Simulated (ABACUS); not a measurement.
**Energy of ScAl along an even scaling of the cell**

System: ScAl (Pm-3m, 2 atoms in the cell).
Method: Kohn-Sham DFT of a periodic cell, PBE, PseudoDojo NC SR 0.4.1 PBE standard, no spin polarisation (ABACUS 3.10.1).

The 7 runs differ only in the geometry, by an even scaling of the cell at fixed fractional positions. The structure derives from a Materials Project entry.

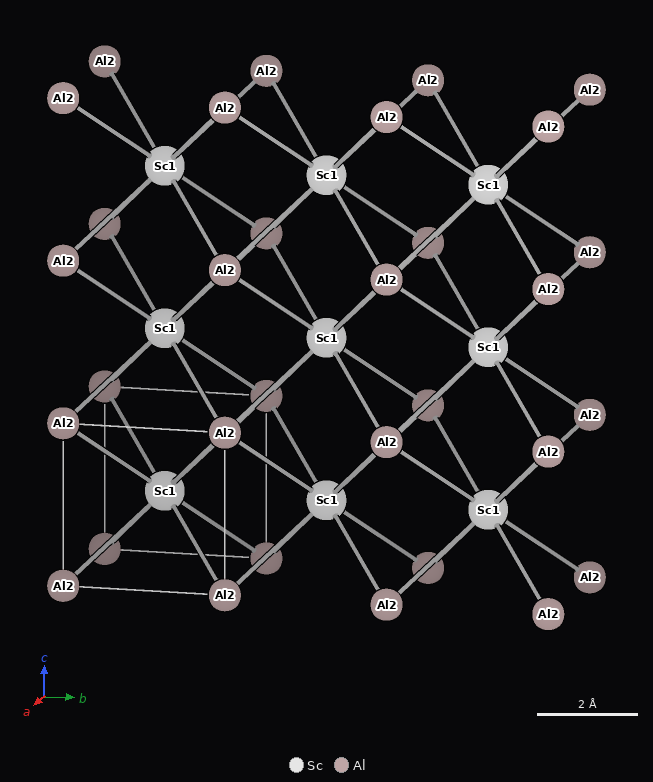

Figure 1. The structure of run 4 (ball-and-stick view of the cell of the calculation, repeated 1 × 3 × 3, seen slightly off an axis; atoms are numbered from 1 in the order of the input).

**The input of run 4**
```
INPUT_PARAMETERS
suffix              ScAl
calculation         scf
basis_type          pw
pseudo_dir          ./
symmetry            1
dft_functional      pbe
ecutwfc             79
pseudo_rcut         10
nspin               1
nbands              11
ks_solver           dav
smearing_method     fd
smearing_sigma      0.00367493
scf_thr             1e-08
scf_nmax            100
mixing_type         broyden
mixing_beta         0.7
cal_force           1
cal_stress          1
kpar                4
```

**File STRU of run 4**
```
ATOMIC_SPECIES
Sc 44.9559 Sc.upf
Al 26.9815 Al.upf

LATTICE_CONSTANT
1.8897261246

LATTICE_VECTORS
3.3703489700 0.0000000000 0.0000000000
0.0000000000 3.3703489700 0.0000000000
0.0000000000 0.0000000000 3.3703489700

ATOMIC_POSITIONS
Direct

Sc
0.0
1
0.5000000000 0.5000000000 0.5000000000 1 1 1

Al
0.0
1
0.0000000000 0.0000000000 0.0000000000 1 1 1
```

**File KPT of run 4**
```
K_POINTS
0
Gamma
8 8 8 0 0 0
```

Command:
```bash
OMP_NUM_THREADS=1 mpirun -np 4 abacus > log
```

Run 6 differs from it as follows:
```diff
-3.3703489700 0.0000000000 0.0000000000
-0.0000000000 3.3703489700 0.0000000000
-0.0000000000 0.0000000000 3.3703489700
+3.4147007531 0.0000000000 0.0000000000
+0.0000000000 3.4147007531 0.0000000000
+0.0000000000 0.0000000000 3.4147007531
```

**Results, with one run withheld**

| run | volume per atom (Å³) | free energy per atom, from the lowest run given (meV) | pressure (GPa) |
| --- | --- | --- | --- |
| 1 | 17.994 | 22.71 | 6.05 |
| 2 | 18.377 | 10.67 | 4.02 |
| 3 | 18.759 | 3.25 | 2.18 |
| 4 | 19.142 | 0.00 | 0.51 |
| 5 | 19.525 | 0.56 | −1.00 |
| 6 | 19.908 | ? | ? |
| 7 | 20.291 | 11.65 | −3.59 |

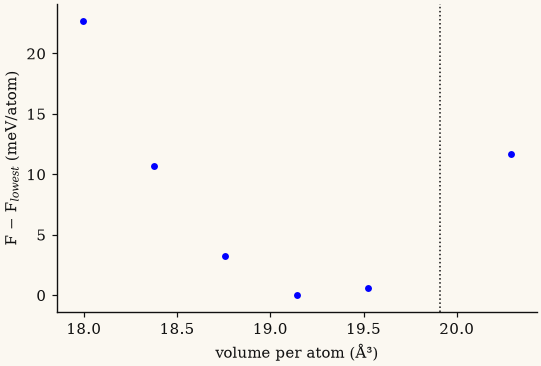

Figure 2. Free energy per atom of the runs given; the dotted line marks run 6.

Fit the runs given and predict run 6.

A cubic polynomial in V^(−2/3) (the Birch–Murnaghan form), fitted to the 6 runs given, misses them by at most 0.01 meV per atom. With x = V^(−2/3) − 0.14049 Å⁻², it reads F = 0.81721 + 1492.3 x + 5.3922e+05 x² − 1.1186e+05 x³ (meV per atom). At run 6 it gives 4.54 meV per atom, and the run itself gives 4.56. The slope of the fit gives a pressure −dF/dV of −2.34 GPa there, and the run prints −2.36 GPa. The fit has its minimum at 19.274 Å³ per atom, where V d²F/dV² gives 77.2 GPa: the bulk modulus at this level, since symmetry fixes the shape and the positions.

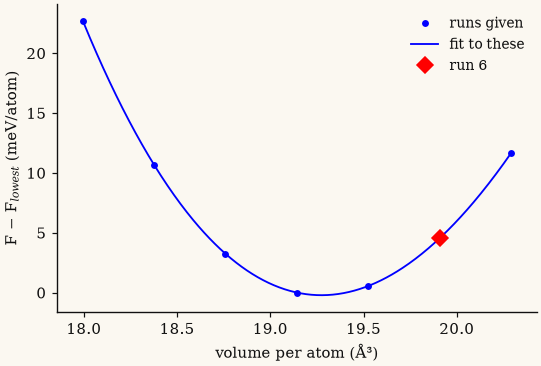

Figure 3. The fit and the withheld run.

**Some lines of the output (run 6)**
```
[...]
                          Volume (Bohr^3) = 268.692
                             Volume (A^3) = 39.816
 E_Fermi        0.6885734765         9.3685227726
 E_Fermi        0.6695768399         9.1100602709
 E_Fermi        0.6779000549         9.2233034206
 E_Fermi        0.6751952195         9.1865022475
 E_Fermi        0.6752021929         9.1865971257
 E_Fermi        0.6752638454         9.1874359506
 E_KS(sigma->0) -101.4891130099      -1380.8302219011
 E_Fermi        0.6752485316         9.1872275957
 final etot is -1380.8352597 eV
 EFERMI = 9.1872275957 eV
 TOTAL-PRESSURE: -23.594285 KBAR
 !FINAL_ETOT_IS -1380.8352597095686178 eV
```

Timing: 7 timed runs behind this (PBE equation of state; inputs of 2 atoms) took 6.5 to 8.7 s of wall time each (median 7.2 s), on 4 MPI ranks of Intel Xeon Platinum 8375C (Ice Lake). The hosts were shared, so the times are rough.
